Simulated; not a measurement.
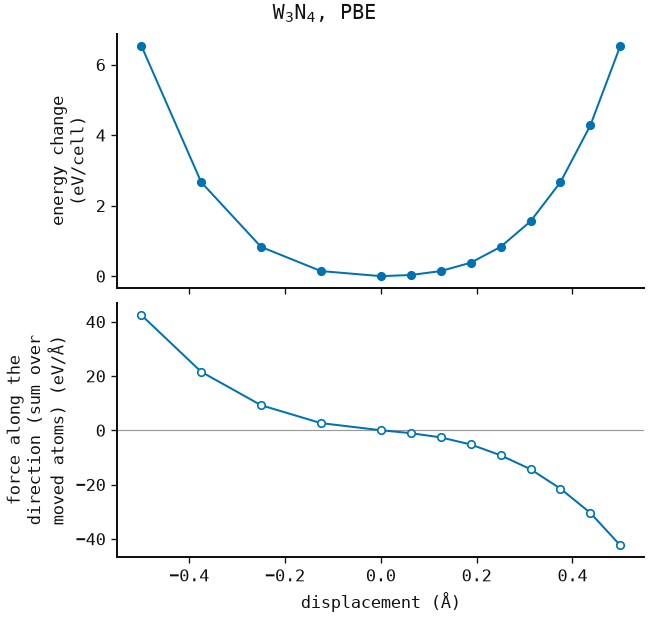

The figure shows the energy change and force along the direction (sum over moved atoms) against displacement for W₃N₄, space group Pm-3m (No. 221).

The given structure:
```
CELL_PARAMETERS angstrom
4.21614 0.00000 0.00000
0.00000 4.21614 0.00000
0.00000 0.00000 4.21614
ATOMIC_POSITIONS crystal
W 0.50000 0.50000 0.00000
W 0.00000 0.50000 0.50000
W 0.50000 0.00000 0.50000
N 0.50000 0.50000 0.50000
N 0.50000 0.00000 0.00000
N 0.00000 0.50000 0.00000
N 0.00000 0.00000 0.50000
```

Calculation: all atoms of one element of a crystal moved along a line, all else fixed, by plane-wave density functional theory with PAW datasets, free energies less that of the undisturbed cell; scalar-relativistic. Level: PBE, no spin polarisation.

wave cutoff 420 eV; k mesh 10×10×10; occupations Gaussian; smearing width 0.15 eV; k shift (0, 0, 0) (mesh steps); start relaxed; moved element W; direction (0, 1, 0) (Cartesian unit vector).

The points at displacement −0.375, −0.125, 0.25 and 0.5 follow from computed ones by symmetry.

Does the undistorted structure sit at the bottom of the curve?

Yes: the energy rises on both sides of the starting structure, which is therefore a minimum along this path.

How does the force along the direction (sum over moved atoms) vary with displacement?

It falls from 42.4 eV/Å at displacement −0.5000 Å to −42.4 eV/Å at 0.5000 Å, and changes sign near 0.00 Å.

Limits of the calculation: atoms far too close at some points of the scan.

Time and hardware: 9 of the runs behind this (PBE single point; inputs of 7 atoms) took 7 to 12 s of wall time each (median 7.7 s), on 2 threads of Intel Xeon 6975P-C (Granite Rapids) or Intel Xeon at 2.5 GHz (Skylake/Cascade Lake). Launch command: `dft run input.yaml --threads 2 --pin off --max-ram 5120MiB --backend cpu --events-out ev --progress --plain --runs-dir out`. The hosts were shared, and the program was a development build.
